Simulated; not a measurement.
System: fluorite-type HfO₂, space group Fm-3m (No. 225), 3 atoms in the primitive cell. The cell is scaled uniformly. Computed with an electronic-structure code: LDA, all-electron LAPW, no spin polarisation, no spin-orbit coupling, 8×8×8 k mesh, Fermi-Dirac smearing of 0.01 eV.

At −14.3 GPa the lowest conduction levels at the points plotted lie 3.64 eV (Γ) and 3.52 eV (X) above the valence top at X.

Question: How does each level move from −24.0 GPa to −1.4 GPa?

Answer: Γ rises by 0.21 eV and X rises by 0.23 eV. Straight lines through the points have slopes of +9 at Γ and +10 at X (meV per GPa).

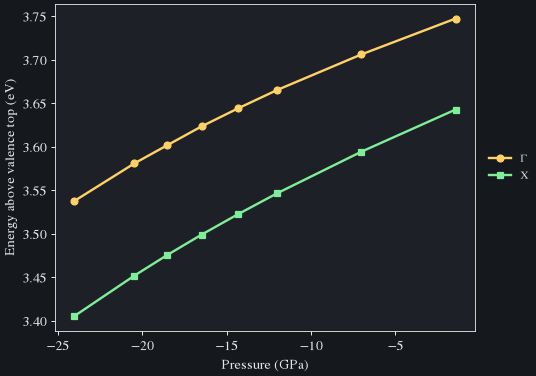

Lowest conduction level at Γ, counted from the valence-band top at X, and the lowest one over the whole k mesh, at X.

```csv
pressure,Γ (eV),X (eV),volume (Å³/atom)
−24.0 GPa,3.54,3.41,11.60
−20.5 GPa,3.58,3.45,11.38
−18.5 GPa,3.60,3.48,11.26
−16.5 GPa,3.62,3.50,11.15
−14.3 GPa,3.64,3.52,11.04
−12.0 GPa,3.67,3.55,10.93
−7.0 GPa,3.71,3.59,10.71
−1.4 GPa,3.75,3.64,10.48
```

Spin-orbit coupling is left out, which matters for Hf. LDA, GGA and most meta-GGA functionals understate gaps. The usual form of HfO2 is monoclinic (baddeleyite).

Time and hardware: 8 timed runs behind this (inputs of 3 atoms) needed 9 to 36 s of wall time each (median 17 s), on one thread of Arm Neoverse V1 or Intel Xeon 6975P-C (Granite Rapids). Launch command: `dft run input.yaml --threads 1 --pin off --max-ram 4096MiB --backend cpu --events-out ev --progress --plain --runs-dir out`. The hosts were shared, and the program was a development build.
